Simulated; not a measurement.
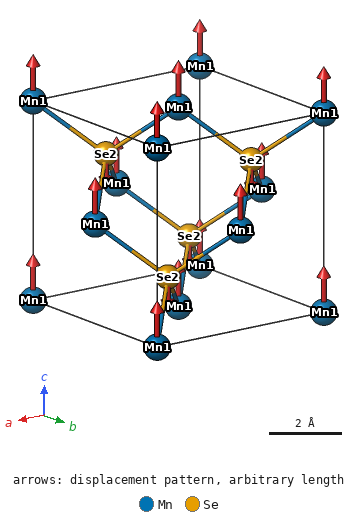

One vibrational mode of crystalline MnSe at the zone centre. The red arrows are the displacements of the atoms (eigenvector over the root of the mass), of arbitrary overall length and sign. The picture is a ball-and-stick view of the conventional cell (4 times the calculation's cell), seen from a free direction. Lengths and directions refer to the drawn axes.

Theory: DFT PBEsol, scalar-relativistic, plane waves, PAW.

The input:
```yaml
crystal:
  lattice:
    - [0.0, 2.9003870687, 2.9003870687]
    - [2.9003870687, 0.0, 2.9003870687]
    - [2.9003870687, 2.9003870687, 0.0]
  atoms:
    - { symbol: Mn, position: [0.0, 0.0, 0.0], spin: 4.57 }
    - { symbol: Se, position: [0.75, 0.75, 0.75] }
basis:
  ecutwfc: 420
kpoints:
  mp_grid: { grid: [12, 12, 12] }
hamiltonian:
  xc: pbesol
scf:
  occupations: { method: gaussian, width: 0.2 }
output:
  eigenvalues: true
  populations: true
magnetization:
  spin_polarized: true
phonons:
  method: dfpt
  eigenvectors: true
```

Run as
```bash
dft run input.yaml --threads 1 --pin off --max-ram 3072MiB --backend cpu --events-out ev --progress --plain --runs-dir out
```

The frequencies depend somewhat on the k-mesh and the smearing.

> Describe the mode and give its frequency.

This is the T₂ mode (triply degenerate; one member of the set is drawn) at 6.36 THz, the only optical level, infrared- and Raman-active by symmetry. The Mn sublattice moves against the Se sublattice, along c; the kinetic energy is shared as Mn 59 %, Se 41 %. In this calculation the crystal has no gap, so free carriers would screen its infrared response.

A run of the PBEsol phonon calculation behind this took 2.3 min on one thread of Arm Neoverse V1, with a peak memory of 1 GiB. The host was shared, and the program was a development build.
